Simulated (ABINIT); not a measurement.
# NbAl3 (I4/mmm) in ABINIT: a series of runs

The runs below take NbAl3 through relaxation of cell and atoms, with PBE, PBE+D3, PBE+D3(BJ).

Program: ABINIT 10.8.3 (patched build). These are calculated values, not measurements. Logs are shortened: lines on timing, memory, paths and dates and some standing lists are left out, and cuts for length are marked. The log counts tension as positive stress, the text compression.

### 1 The crystal as given

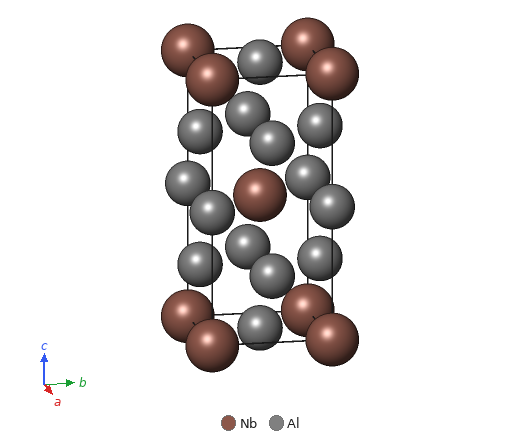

The structure, seen slightly off an axis (niobium brown, aluminium grey).

The cell comes from a database or a generator and needn't be the stable form of this composition.

### 2 Relaxation of cell and atoms, PBE

File run.py:

```python
import json, os
import numpy as np
from ase.optimize import BFGS
from ase.filters import FrechetCellFilter
from ase.units import GPa
from ase.calculators.abinit import Abinit, AbinitProfile
from ase import Atoms

atoms = Atoms(['Nb', 'Al', 'Al', 'Al'],
              cell=[[-1.9169829227, 1.9169829227, 4.2924503537], [1.9169829227, -1.9169829227, 4.2924503537], [1.9169829227, 1.9169829227, -4.2924503537]],
              scaled_positions=[[0.0, 0.0, 0.0], [0.25, 0.75, 0.5], [0.75, 0.25, 0.5], [0.5, 0.5, 0.0]],
              pbc=True)

profile = AbinitProfile(command='abinit', pp_paths=[os.path.abspath('pseudos')])
params = dict(
    pps='pawxml', xc='PBE',
    chksymtnons=0,
    tolsym=1e-05,
    ecut=435.3822,
    pawecutdg=870.7644,
    pawxcdev=0,
    kptopt=1,
    ngkpt=[6, 6, 6],
    nshiftk=1,
    shiftk=[0.0, 0.0, 0.0],
    ixc=11,
    nband=15,
    occopt=3,
    tsmear=0.05,
    nstep=100,
    tolvrs=1e-09,
    prtwf=0,
    prtden=0,
    ecutsm=0.5,
)

atoms.calc = Abinit(profile=profile, directory='run', **params)
opt = BFGS(FrechetCellFilter(atoms), trajectory='opt.traj')
converged = opt.run(fmax=0.05, steps=30)
print('converged', converged)
print('cell (A)', np.round(atoms.cell[:], 5).tolist())
energy = atoms.get_potential_energy()
forces = atoms.get_forces()
stress = atoms.get_stress()
print(f'energy {energy:.6f} eV')
print('forces (eV/A)')
print(np.round(forces, 5))
print('stress (GPa, Voigt, tension positive)', np.round(stress / GPa, 4))
json.dump(dict(energy=energy, forces=forces.tolist(), stress=stress.tolist(), cell=atoms.cell.tolist(), frac=atoms.get_scaled_positions(wrap=False).tolist()), open('results.json', 'w'))
```

Potentials or basis: JTH PAW PBE v2.0.

Started as:

```
python run.py
```

Standard output:

```text
Step          Energy          fmax
BFGS:    0    -1739.017258        0.188337
BFGS:    1    -1739.019074        0.161705
BFGS:    2    -1739.022654        0.007179
converged True
cell (A) [[-1.92623, 1.92623, 4.31314], [1.92623, -1.92623, 4.31314], [1.92623, 1.92623, -4.31314]]
energy -1739.022654 eV
forces (eV/A)
[[-0. -0. -0.]
 [-0.  0.  0.]
 [ 0. -0. -0.]
 [-0. -0. -0.]]
stress (GPa, Voigt, tension positive) [ 0.0104  0.0104 -0.0719  0.      0.      0.    ]
```

abinit.in:

```text
chksymtnons 0
ecut 435.3822 eV
ecutsm 0.5
ixc 11
kptopt 1
natom 4
nband 15
ngkpt
6 6 6
nshiftk 1
nsppol 1
nstep 100
occopt 3
pawecutdg 870.7644 eV
pawxcdev 0
prtden 0
prtwf 0
shiftk
0.0 0.0 0.0
tolsym 1e-05
tolvrs 1e-09
tsmear 0.05 eV
#Definition of the unit cell
acell
1.00000000000000 1.00000000000000 1.00000000000000 Angstrom
rprim
-1.92622905730957 1.92622905730957 4.31313858199387
1.92622905730957 -1.92622905730957 4.31313858199387
1.92622905730957 1.92622905730957 -4.31313858199387
chkprim 0 # Allow non-primitive cells
#Definition of the atom types
ntypat 2
znucl 13 41
#Enumerate different atomic species
typat
 2 1 1 1
pseudos "./pseudos/Al.GGA_PBE-JTH.xml,
./pseudos/Nb.GGA_PBE-JTH.xml"
#Definition of the atoms
xcart
0.00000000000000 0.00000000000000 0.00000000000000
3.64004537394412 -0.00000000000000 4.07532533137453
0.00000000000000 3.64004537394412 4.07532533137453
-0.00000000000000 -0.00000000000000 8.15065066274905
chkexit 1 # abinit.exit file in the running directory terminates after the current SCF
```

abinit.abo:

```text
.Version 10.8.3 of ABINIT
 Symmetries : space group I4/m m m (#139); Bravais tI (body-center tetrag.)
================================================================================
 Values of the parameters that define the memory need of the present run
     intxc =       0    ionmov =       0      iscf =      17    lmnmax =      18
     lnmax =       6     mgfft =      36  mpssoang =       3    mqgrid =    3001
     natom =       4  nloc_mem =       2    nspden =       1   nspinor =       1
    nsppol =       1      nsym =      16    n1xccc =       1    ntypat =       2
    occopt =       3   xclevel =       2
       mpw =        1339          nfft =       46656          nkpt =          30
 PAW method is used; the additional fine FFT grid is defined by:
   mgfftf=        50    nfftf =    125000
================================================================================
================================================================================

--------------------------------------------------------------------------------
------------- Echo of variables that govern the present computation ------------
--------------------------------------------------------------------------------
 -outvars: echo values of preprocessed input variables --------
            acell      1.8897261259E+00  1.8897261259E+00  1.8897261259E+00 Bohr
              amu      2.69815390E+01  9.29063800E+01
          chkexit           1
          chkprim           0
      chksymtnons           0
             ecut      1.60000007E+01 Hartree
           ecutsm      5.00000000E-01 Hartree
              ixc          11
         kptrlatt        6    0    0      0    6    0      0    0    6
          kptrlen      4.36805445E+01
            natom           4
            nband          15
            ngfft          36      36      36
          ngfftdg          50      50      50
             nkpt          30
            nstep         100
             nsym          16
           ntypat           2
           occopt           3
        pawecutdg      3.20000015E+01 Hartree
         pawxcdev           0
           prtden           0
            prtwf           0
            rprim     -1.9262290573E+00  1.9262290573E+00  4.3131385820E+00
                       1.9262290573E+00 -1.9262290573E+00  4.3131385820E+00
                       1.9262290573E+00  1.9262290573E+00 -4.3131385820E+00
          spgroup         139
           tolvrs      1.00000000E-09
           tsmear      1.83746611E-03 Hartree
            typat      2  1  1  1
           useylm           1
           xangst      0.0000000000E+00  0.0000000000E+00  0.0000000000E+00
                       1.9262290573E+00 -1.3864844894E-16  2.1565692910E+00
                      -2.1147504288E-17  1.9262290573E+00  2.1565692910E+00
                       0.0000000000E+00  0.0000000000E+00  4.3131385820E+00
            xcart      0.0000000000E+00  0.0000000000E+00  0.0000000000E+00
                       3.6400453741E+00 -2.6200759628E-16  4.0753253315E+00
                      -3.9962991352E-17  3.6400453741E+00  4.0753253315E+00
                       0.0000000000E+00  0.0000000000E+00  8.1506506631E+00
             xred      0.0000000000E+00  0.0000000000E+00  0.0000000000E+00
                       2.5000000000E-01  7.5000000000E-01  5.0000000000E-01
                       7.5000000000E-01  2.5000000000E-01  5.0000000000E-01
                       5.0000000000E-01  5.0000000000E-01  0.0000000000E+00
            znucl       13.00000   41.00000

================================================================================

 chkinp: Checking input parameters for consistency.

================================================================================
== DATASET  1 ==================================================================

--- !DatasetInfo
iteration_state: {dtset: 1, }
[... 123 lines left out ...]
       0.500000000000      0.500000000000      0.000000000000
 rms dE/dt=  3.8582E-29; max dE/dt=  7.5731E-29; dE/dt below (all hartree)
    1       0.000000000000      0.000000000000      0.000000000000
    2      -0.000000000000      0.000000000000      0.000000000000
    3       0.000000000000     -0.000000000000     -0.000000000000
    4       0.000000000000      0.000000000000      0.000000000000

 cartesian coordinates (angstrom) at end:
    1      0.00000000000000     0.00000000000000     0.00000000000000
    2      1.92622905730957    -0.00000000000000     2.15656929099693
    3     -0.00000000000000     1.92622905730957     2.15656929099694
    4      0.00000000000000     0.00000000000000     4.31313858199387

 cartesian forces (hartree/bohr) at end:
    1     -0.00000000000000    -0.00000000000000    -0.00000000000000
    2     -0.00000000000000     0.00000000000000     0.00000000000000
    3      0.00000000000000    -0.00000000000000    -0.00000000000000
    4     -0.00000000000000    -0.00000000000000    -0.00000000000000
 frms,max,avg= 4.6536510E-30 1.0619149E-29   0.000E+00  0.000E+00  0.000E+00 h/b

 cartesian forces (eV/Angstrom) at end:
    1     -0.00000000000000    -0.00000000000000    -0.00000000000000
    2     -0.00000000000000     0.00000000000000     0.00000000000000
    3      0.00000000000000    -0.00000000000000    -0.00000000000000
    4     -0.00000000000000    -0.00000000000000    -0.00000000000000
 frms,max,avg= 2.3930036E-28 5.4605860E-28   0.000E+00  0.000E+00  0.000E+00 e/A
 length scales=  1.889726125908  1.889726125908  1.889726125908 bohr
              =  1.000000000000  1.000000000000  1.000000000000 angstroms
 Fermi (or HOMO) energy (hartree) =   0.39826   Average Vxc (hartree)=  -0.39589
 Eigenvalues (hartree) for nkpt=  30  k points:
 kpt#   1, nband= 15, wtk=  0.00463, kpt=  0.0000  0.0000  0.0000 (reduced coord)
  -1.60884   -0.73308   -0.73308   -0.72728    0.01679    0.25824    0.29415    0.30053
   0.32132    0.32132    0.39911    0.45547    0.45547    0.46345    0.48009
      occupation numbers for kpt#   1
   2.00000    2.00000    2.00000    2.00000    2.00000    2.00000    2.00000    2.00000
   2.00000    2.00000    0.77477    0.00000    0.00000    0.00000    0.00000
 prteigrs : prtvol=0 or 1, do not print more k-points.

--- !EnergyTerms
iteration_state     : {dtset: 1, }
comment             : Components of total free energy in Hartree
kinetic             :  1.56909928107842E+01
hartree             :  1.60686427663573E+01
xc                  : -9.85594290622848E+00
Ewald energy        : -4.78836893853703E+01
psp_core            :  2.39526367299499E-01
local_psp           : -5.47215077562953E+01
PAW spherical_terms :  1.65541940084419E+01
internal            : -6.39077840950113E+01
'-kT*entropy'       : -1.19683621945362E-04
total_energy        : -6.39079037786332E+01
total_energy_eV     : -1.73902265389138E+03
...

--- !EnergyTermsDC
iteration_state     : {dtset: 1, }
comment             : '"Double-counting" decomposition of free energy'
band_energy         : -3.96210491534093E+00
Ewald energy        : -4.78836893853703E+01
psp_core            :  2.39526367299499E-01
xc_dc               : -1.47848560525524E+01
PAW spherical_terms :  2.48331935425177E+00
internal            : -6.39078046317124E+01
'-kT*entropy'       : -1.19683621945362E-04
total_energy_dc     : -6.39079243153343E+01
total_energy_dc_eV  : -1.73902321272348E+03
...

--- !EnergyTermsWithPAWCore
iteration_state     : {dtset: 1, }
comment             : 'Components of total free energy, including PAW core contributions'
Total energy        : -4.54851398965099E+03
Total energy DC     : -4.54851401018769E+03
Total energy (eV)   : -1.23771371017641E+05
Total energy DC (eV): -1.23771371576473E+05
...

 Cartesian components of stress tensor (hartree/bohr^3)
  sigma(1 1)=  3.52599857E-07  sigma(3 2)=  0.00000000E+00
  sigma(2 2)=  3.52599857E-07  sigma(3 1)=  0.00000000E+00
  sigma(3 3)= -2.44302243E-06  sigma(2 1)=  0.00000000E+00

-Cartesian components of stress tensor (GPa)         [Pressure=  1.7043E-02 GPa]
- sigma(1 1)=  1.03738460E-02  sigma(3 2)=  0.00000000E+00
- sigma(2 2)=  1.03738460E-02  sigma(3 1)=  0.00000000E+00
- sigma(3 3)= -7.18762014E-02  sigma(2 1)=  0.00000000E+00

== END DATASET(S) ==============================================================
================================================================================

 -outvars: echo values of variables after computation  --------
            acell      1.8897261259E+00  1.8897261259E+00  1.8897261259E+00 Bohr
           etotal     -6.3907924315E+01
            fcart     -2.1671732744E-31 -0.0000000000E+00 -9.6785022182E-32
                      -1.0185714390E-29  3.4674772390E-30  3.1939057320E-30
                       1.0619149044E-29 -3.4674772390E-30 -3.0003356876E-30
                      -2.1671732744E-31 -0.0000000000E+00 -9.6785022182E-32
            rprim     -1.9262290573E+00  1.9262290573E+00  4.3131385820E+00
                       1.9262290573E+00 -1.9262290573E+00  4.3131385820E+00
                       1.9262290573E+00  1.9262290573E+00 -4.3131385820E+00
           strten      3.5259985750E-07  3.5259985750E-07 -2.4430224312E-06
                       0.0000000000E+00  0.0000000000E+00  0.0000000000E+00
           xangst      0.0000000000E+00  0.0000000000E+00  0.0000000000E+00
                       1.9262290573E+00 -1.3864844894E-16  2.1565692910E+00
                      -2.1147504288E-17  1.9262290573E+00  2.1565692910E+00
                       0.0000000000E+00  0.0000000000E+00  4.3131385820E+00
             xred      0.0000000000E+00  0.0000000000E+00  0.0000000000E+00
                       2.5000000000E-01  7.5000000000E-01  5.0000000000E-01
                       7.5000000000E-01  2.5000000000E-01  5.0000000000E-01
                       5.0000000000E-01  5.0000000000E-01  0.0000000000E+00
 Calculation completed.
```

It took 87 s on 1 thread of Arm Neoverse V1, shared host; peak memory 0.13 GiB.

What came out:

```
Free energy                                           : -1739.0232 eV
Relaxed volume                                        : 16.00 Å³/atom
Relaxed cell                                          : a = 5.101 Å, b = 5.101 Å, c = 5.101 Å, α = 135.63°, β = 135.63°, γ = 64.55°
Space group after relaxing                            : I4/mmm (No. 139)
Energy gained by relaxing                             : 1.3 meV/atom
Ionic steps                                           : 3
Pressure after relaxing                               : 0.0 GPa
Band gap on the k mesh                                : none (metal or under the smearing width)
Valence electrons inside the program's atomic spheres : Nb 10.22; Al 0.77, 0.79
```

The path:
| step | energy change (eV) | largest force (eV/Å) | pressure (GPa) | volume (Å³) |
| --- | --- | --- | --- | --- |
| 1 | 0.0000 | 0.0000 | 1.91 | 63.10 |
| 2 | -0.0018 | 0.0000 | 1.64 | 63.22 |
| 3 | -0.0054 | 0.0000 | 0.02 | 64.01 |

Final structure:
```yaml
crystal:
  lattice:
    - [-1.92623, 1.92623, 4.31314]
    - [1.92623, -1.92623, 4.31314]
    - [1.92623, 1.92623, -4.31314]
  atoms:
    - { symbol: Nb, position: [0.00000, 0.00000, 0.00000] }
    - { symbol: Al, position: [0.25000, 0.75000, 0.50000] }
    - { symbol: Al, position: [0.75000, 0.25000, 0.50000] }
    - { symbol: Al, position: [0.50000, 0.50000, 0.00000] }
```

Levels at points of the mesh, in eV from the Fermi level:
```
           k point  band 8  band 9  band 10  band 11  band 12  band 13  band 14  band 15
(0.00, 0.00, 0.00)   -2.66   -2.09    -2.09     0.02     1.56     1.56     1.77     2.23
(0.50, 0.00, 0.00)   -3.08   -2.14    -1.26    -0.36     1.49     1.79     2.74     2.80
(0.50, 0.50, 0.00)   -3.99   -2.85    -2.70    -2.05     1.53     1.69     2.61     2.97
(0.50, 0.50, 0.50)   -1.14   -1.14    -1.01    -0.12    -0.12     0.18     3.02     5.18
```

Caveat: the k mesh is coarse (spacing up to 0.39 Å⁻¹), so the values aren't converged; the log and the count of SCF iterations are those of the last ABINIT call alone. Zero-point motion and thermal expansion aren't in these numbers.

### 3 Relaxation of cell and atoms, PBE+D3

Changes to run.py since step 2:

```diff
@@ -5,2 +5,4 @@
 from ase.units import GPa
+from ase.calculators.mixing import SumCalculator
+from dftd3.ase import DFTD3
 from ase.calculators.abinit import Abinit, AbinitProfile
@@ -36,3 +38,3 @@
 
-atoms.calc = Abinit(profile=profile, directory='run', **params)
+atoms.calc = SumCalculator([Abinit(profile=profile, directory='run', **params), DFTD3(method='pbe', damping='d3zero')])
 opt = BFGS(FrechetCellFilter(atoms), trajectory='opt.traj')
```

Potentials or basis: JTH PAW PBE v2.0.

Started as:

```
python run.py
```

Run time: 89 s. Hardware: 1 thread of Arm Neoverse V1, shared host; peak memory 0.13 GiB.

The run converged. Its results:

| Property | Result |
| --- | --- |
| Free energy | -1740.2349 eV |
| Relaxed volume | 15.53 Å³/atom |
| Relaxed cell | a = 5.049 Å, b = 5.049 Å, c = 5.049 Å, α = 135.59°, β = 135.59°, γ = 64.61° |
| Space group after relaxing | I4/mmm (No. 139) |
| Energy gained by relaxing | 1.6 meV/atom |
| Ionic steps | 3 |
| Pressure after relaxing | 0.0 GPa |
| Band gap on the k mesh | none (metal or under the smearing width) |
| Valence electrons inside the program's atomic spheres | Nb 10.23; Al 0.78, 0.81 |
| Dispersion energy per atom | -0.309 eV |

Stress tensor (GPa, compression positive):
```
 0.10  0.00  0.00
 0.00  0.10  0.00
 0.00  0.00 -0.13
```

Step by step:
```csv
step,energy change (eV),largest force (eV/Å),pressure (GPa),volume (Å³)
1,0.0000,0.0000,-1.94,63.10
2,-0.0019,0.0000,-1.69,62.97
3,-0.0064,0.0000,0.03,62.13
```

Final structure:
```xyz
4
Lattice="-1.9079 1.9079 4.2671 1.9079 -1.9079 4.2671 1.9079 1.9079 -4.2671" Properties=species:S:1:pos:R:3 pbc="T T T"
Nb    0.0000    0.0000    0.0000
Al    1.9079    0.0000    2.1336
Al    0.0000    1.9079    2.1336
Al    0.0000    0.0000    4.2671
```

Levels at points of the mesh, in eV from the Fermi level:
```
           k point  band 9  band 10  band 11  band 12  band 13  band 14
(0.00, 0.00, 0.00)   -2.15    -2.15     0.03     1.62     1.62     1.94
(0.50, 0.00, 0.00)   -2.19    -1.29    -0.37     1.57     1.82     2.79
(0.50, 0.50, 0.00)   -2.89    -2.71    -2.11     1.61     1.77     2.68
(0.50, 0.50, 0.50)   -1.14    -1.03    -0.13    -0.13     0.19     3.07
```

Caveat: the k mesh is coarse (spacing up to 0.39 Å⁻¹), so the values aren't converged; the log and the count of SCF iterations are those of the last ABINIT call alone. Zero-point motion and thermal expansion aren't in these numbers.

### 4 Relaxation of cell and atoms, PBE+D3(BJ)

Changes to run.py since step 3:

```diff
@@ -38,3 +38,3 @@
 
-atoms.calc = SumCalculator([Abinit(profile=profile, directory='run', **params), DFTD3(method='pbe', damping='d3zero')])
+atoms.calc = SumCalculator([Abinit(profile=profile, directory='run', **params), DFTD3(method='pbe', damping='d3bj')])
 opt = BFGS(FrechetCellFilter(atoms), trajectory='opt.traj')
```

Started as:

```
python run.py
```

Run time: 89 s. Hardware: 1 thread of Arm Neoverse V1, shared host; peak memory 0.13 GiB.

Results (log left out):

- Free energy: -1740.8513 eV
- Relaxed volume: 15.42 Å³/atom
- Relaxed cell: a = 5.038 Å, b = 5.038 Å, c = 5.038 Å, α = 135.62°, β = 135.62°, γ = 64.56°
- Space group after relaxing: I4/mmm (No. 139)
- Energy gained by relaxing: 3.3 meV/atom
- Ionic steps: 3
- Pressure after relaxing: 0.0 GPa
- Band gap on the k mesh: none (metal or under the smearing width)
- Valence electrons inside the program's atomic spheres: Nb 10.24; Al 0.79, 0.81
- Dispersion energy per atom: -0.466 eV

Stress tensor (GPa, compression positive):
```
 0.11  0.00  0.00
 0.00  0.11  0.00
 0.00  0.00 -0.08
```

The path:
| step | energy change (eV) | largest force (eV/Å) | pressure (GPa) | volume (Å³) |
| --- | --- | --- | --- | --- |
| 1 | 0.0000 | 0.0000 | -2.90 | 63.10 |
| 2 | -0.0037 | 0.0000 | -2.52 | 62.90 |
| 3 | -0.0133 | 0.0000 | 0.05 | 61.68 |

Final structure:
```xyz
4
Lattice="-1.9027 1.9027 4.2596 1.9027 -1.9027 4.2596 1.9027 1.9027 -4.2596" Properties=species:S:1:pos:R:3 pbc="T T T"
Nb    0.0000    0.0000    0.0000
Al    1.9027    0.0000    2.1298
Al    0.0000    1.9027    2.1298
Al    0.0000    0.0000    4.2596
```

Levels at points of the mesh, in eV from the Fermi level:
```
           k point  band 8  band 9  band 10  band 11  band 12  band 13  band 14  band 15
(0.00, 0.00, 0.00)   -2.78   -2.16    -2.16     0.03     1.64     1.64     1.98     2.25
(0.50, 0.00, 0.00)   -3.06   -2.20    -1.31    -0.37     1.59     1.83     2.81     2.91
(0.50, 0.50, 0.00)   -4.09   -2.90    -2.71    -2.13     1.64     1.79     2.69     3.06
(0.50, 0.50, 0.50)   -1.13   -1.13    -1.04    -0.13    -0.13     0.20     3.08     5.45
```

Caveat: the k mesh is coarse (spacing up to 0.39 Å⁻¹), so the values aren't converged; the log and the count of SCF iterations are those of the last ABINIT call alone.

### 5 The runs side by side

| level | dispersion computed by | gap on the mesh (eV) | pressure (GPa) | V0 (Å³/atom) |
| --- | --- | --- | --- | --- |
| PBE | - | none | 0.0 | 16.00 |
| PBE+D3 | simple-dftd3 1.7.0 | none | 0.0 | 15.53 |
| PBE+D3(BJ) | simple-dftd3 1.7.0 | none | 0.0 | 15.42 |

Alike in all rows: task relaxation of cell and atoms; potentials or basis JTH PAW PBE v2.0; no spin polarisation; cell relaxed; k mesh 6 × 6 × 6; cutoff (eV) 435; smearing fermi-dirac 0.05 eV; the mesh is coarse, so values aren't converged.

Caveats: all runs use coarse meshes.

Total energies depend on the potentials used, so only differences within one code and one set of settings carry meaning.
